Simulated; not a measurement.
# LaTe: what the fields show

```
La Te
1.0
     6.42200    0.00000    0.00000
     0.00000    6.42200    0.00000
     0.00000    0.00000    6.42200
La Te
4 4
Direct
  0.00000 0.00000 0.00000
  0.50000 0.50000 0.00000
  0.50000 0.00000 0.50000
  0.00000 0.50000 0.50000
  0.50000 0.00000 0.00000
  0.00000 0.50000 0.00000
  0.00000 0.00000 0.50000
  0.50000 0.50000 0.50000
```

Space group Fm-3m.

The calculation used DFT, PBE, PAW with the program's default frozen-core files, fully relativistic files with spin-orbit coupling.

The density is the valence pseudo-density of a PAW calculation; it isn't the true density close to the nuclei.

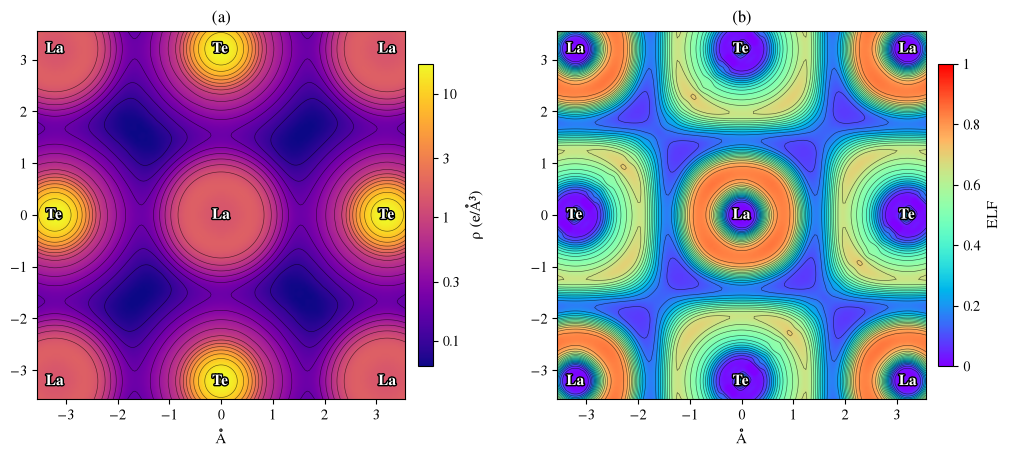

Figure 1. (a) valence charge density (pseudo); (b) electron localisation function on the (001) plane of the conventional cell.

Read the bonding off the picture.

The plane passes through La and Te nuclei.
La–Te (3.21 Å): the density is about 0.2 e/Å³ at the midpoint; the ELF peaks at about 0.65 in the valence shell of Te, 1.2 Å from its nucleus, and drops to about 0.15 between the two atoms.
Between the atoms the lowest density in this plane is 0.06 e/Å³.
The features right at La lie inside the PAW spheres, where the map follows smoothed inner orbitals and isn't to be read closely.

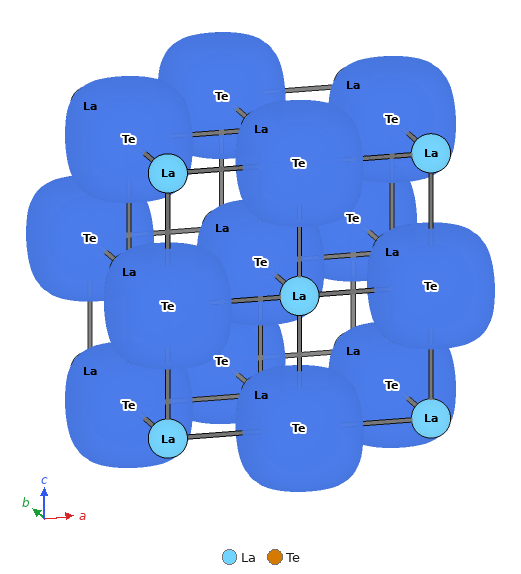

Figure 2. Isosurface of the ELF at 0.55 (blue), seen slightly off an axis. Only the valence region is drawn (cores and ρ < 0.01 e/Å³ removed). Sticks mark near contacts.

What do the ELF domains correspond to?

At this value the surface marks out four regions wrapped around Te (the valence shell of each), counted in one cell of 8 atoms. Regions shared between cells count once.

Does the calculation make it a metal, or give it a gap?

It has no gap at the Fermi level at this level of theory.

Time and hardware: the run behind this (2 atoms in its input) took 23 s (wall time) on one thread of Intel Xeon 6975P-C (Granite Rapids), with a peak memory of 0.87 GiB. Launch command: `dft run input.yaml --threads 1 --pin off --max-ram 2048MiB --backend cpu --events-out ev --progress --plain --runs-dir out`. The host was shared with other jobs. The program was a development build.
